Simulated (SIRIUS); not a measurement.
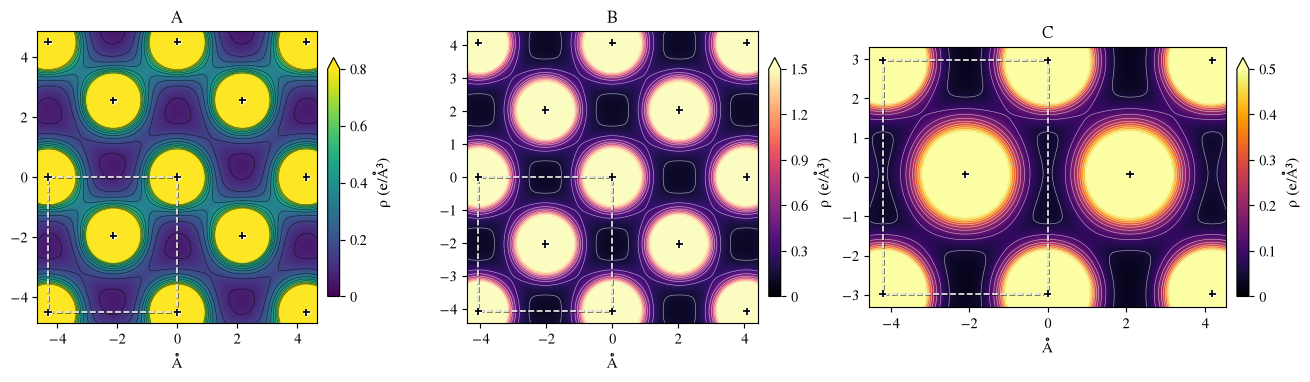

The electron density of 3 systems, each on a plane through atoms (crosses mark nuclei in the plane).

All numbers below come from Kohn-Sham DFT of a periodic cell, PBEsol, all-electron FP-LAPW (SIRIUS 7.12.0).

System 1: Au, the (001) plane of the conventional cell. Space group Fm-3m.

```yaml
crystal:
  lattice:
    - [4.07000, 0.00000, 0.00000]
    - [0.00000, 4.07000, 0.00000]
    - [0.00000, 0.00000, 4.07000]
  atoms:
    - { symbol: Au, position: [0.00000, 0.00000, 0.00000] }
    - { symbol: Au, position: [0.50000, 0.50000, 0.00000] }
    - { symbol: Au, position: [0.50000, 0.00000, 0.50000] }
    - { symbol: Au, position: [0.00000, 0.50000, 0.50000] }
```

System 2: TlI, the (010) plane of the conventional cell. Space group Amm2.

```yaml
crystal:
  lattice:
    - [-4.19800, 0.00000, 0.00000]
    - [0.00000, 4.19800, 4.19800]
    - [0.00000, 4.19800, -4.19800]
  atoms:
    - { symbol: Tl, position: [0.00000, 0.00000, 0.99401] }
    - { symbol: Tl, position: [0.00000, 0.50000, 0.49401] }
    - { symbol: I, position: [0.50008, 0.00009, 0.50536] }
    - { symbol: I, position: [0.50008, 0.50009, 0.00536] }
```

System 3: Sb, the (011) plane of the conventional cell. Space group P-1.

```yaml
crystal:
  lattice:
    - [4.30840, 0.00000, 0.00000]
    - [2.15420, 3.73118, 0.00000]
    - [2.15420, 1.24373, 3.75800]
  atoms:
    - { symbol: Sb, position: [0.23618, 0.22876, 0.79386] }
    - { symbol: Sb, position: [0.76382, 0.77124, 0.20614] }
```

Q: Match each panel to its system.

A: Panel A is system 3, Sb: the plane holds Sb. Sb–Sb (2.89 Å): the density is about 0.36 e/Å³ at the midpoint. Panel B is system 1, Au: the plane holds Au. Au–Au (2.88 Å): ρ is about 0.29 e/Å³ halfway. Panel C is system 2, TlI: the plane holds Tl and I. Tl–I (3.58 Å): ρ is about 0.1 e/Å³ halfway.

Run times: 3 timed runs behind this (PBEsol single point) needed 34 s to 4.8 min of wall time each, on one thread of various Arm Neoverse and Intel Xeon processors. The hosts were shared with other jobs, which can slow a run.
